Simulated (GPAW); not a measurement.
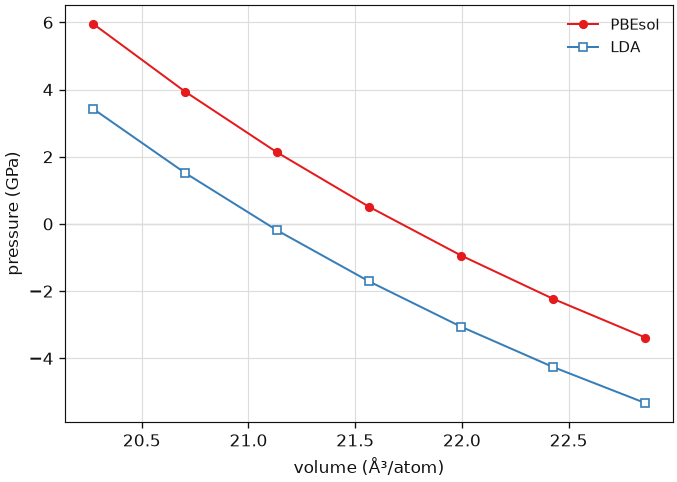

The plot gives the computed pressure against volume, with one curve for each functional, for GaS (space group P6_3/mmc).

Calculation (GPAW 26.7.0): PAW DFT in plane waves, on a grid or in atomic orbitals, no spin polarisation; energies at scaled volumes of the given cell, shape and fractions fixed, counted from the fit's minimum, third-order Birch-Murnaghan fit. All runs: no spin polarisation.

- k mesh: 6×6×2
- occupations: Fermi–Dirac
- smearing width: 0.05 eV
- wave cutoff: 600 eV

Settings that differ: PBEsol: potentials PAW-data-sets-made-by gpaw-setup-for-the-functional; LDA: potentials GPAW-PAW-data-sets-(gpaw-data-1.2.1).

### Order the curves by fitted equilibrium volume, smallest first.

LDA 21.097, PBEsol 21.724 Å³/atom.

### Order the curves by fitted bulk modulus, smallest first.

PBEsol 73.9, LDA 79.6 GPa.

Limits of the calculation: the atomic fractions, and in a volume scan the shape, are frozen while scaling, which makes layered, chain and framework solids too stiff.

Wall-clock times with 8 atoms in the input: LDA equation of state, 8.6 min; PBEsol equation of state, 9 min. They ran on one thread of Intel Xeon Platinum 8259CL (Skylake/Cascade Lake). This isn't a like-for-like benchmark. The hosts were shared, so the times are rough.
